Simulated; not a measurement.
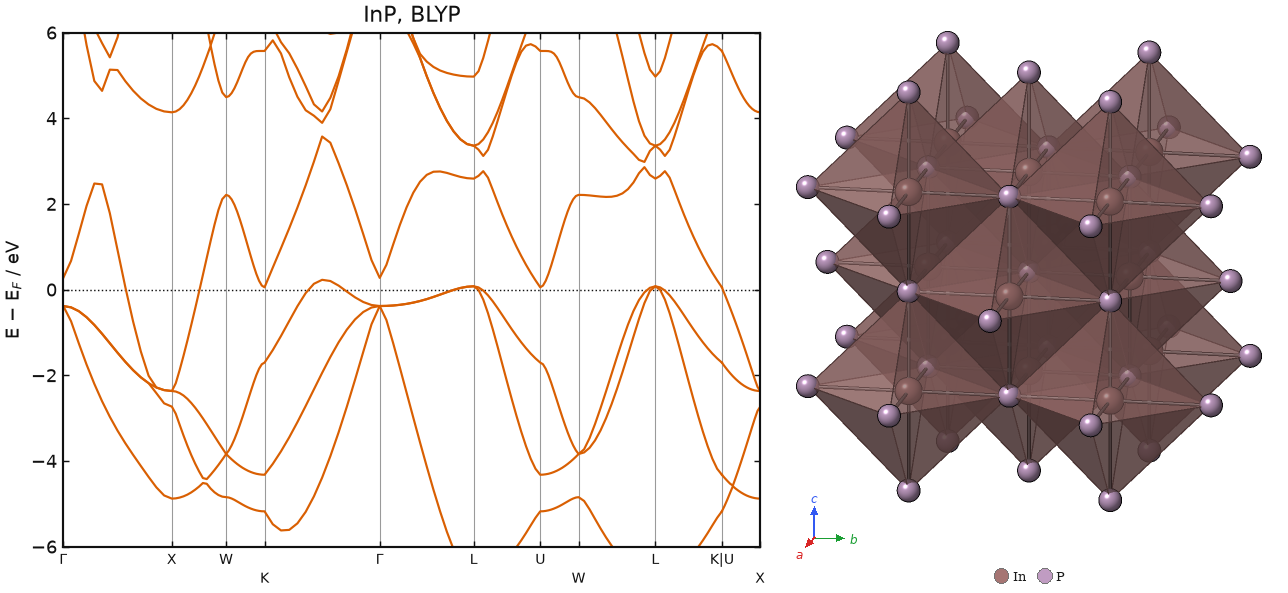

Band structure, beside the structure. Energies are counted from the Fermi level.

System: rocksalt InP, space group Fm-3m, 2 atoms in the primitive cell.

Space group Fm-3m (No. 225). a = 5.538 Å, b = 5.538 Å, c = 5.538 Å, α = 90.00°, β = 90.00°, γ = 90.00°
| atom | site | symmetry | x | y | z |
| --- | --- | --- | --- | --- | --- |
| In | 4a | m-3m | 0.0000 | 0.0000 | 0.0000 |
| P | 4b | m-3m | 0.5000 | 0.0000 | 0.0000 |

Level of theory: BLYP, built-in PAW, no spin polarisation, no spin-orbit coupling, 8×8×8 k mesh, 420 eV cutoff, Fermi-Dirac smearing of 0.05 eV.

Question: Does this material conduct, going by its bands?

Answer: A metal: bands cross the Fermi level along this path.

Question: Which levels at Γ lie nearest to the Fermi level?

Answer: At Γ the nearest levels lie 0.38 eV below and 0.27 eV above the Fermi level.

Spin-orbit coupling is left out, which matters for In. The PAW data sets were made with another functional. The k mesh is thin for a metal, so its Fermi level is uncertain. The cell is at 5 GPa in this functional. The usual form of InP is zincblende.

Cost: the BLYP band structure behind this (2 atoms in its input) needed 1.7 s on 2 threads of Arm Neoverse V2, with a peak memory of 0.3 GiB. Command: `dft run input.yaml --threads 2 --pin off --max-ram 5632MiB --backend cpu --events-out ev --progress --plain --runs-dir out`. The host was shared with other jobs. The program was a development build.
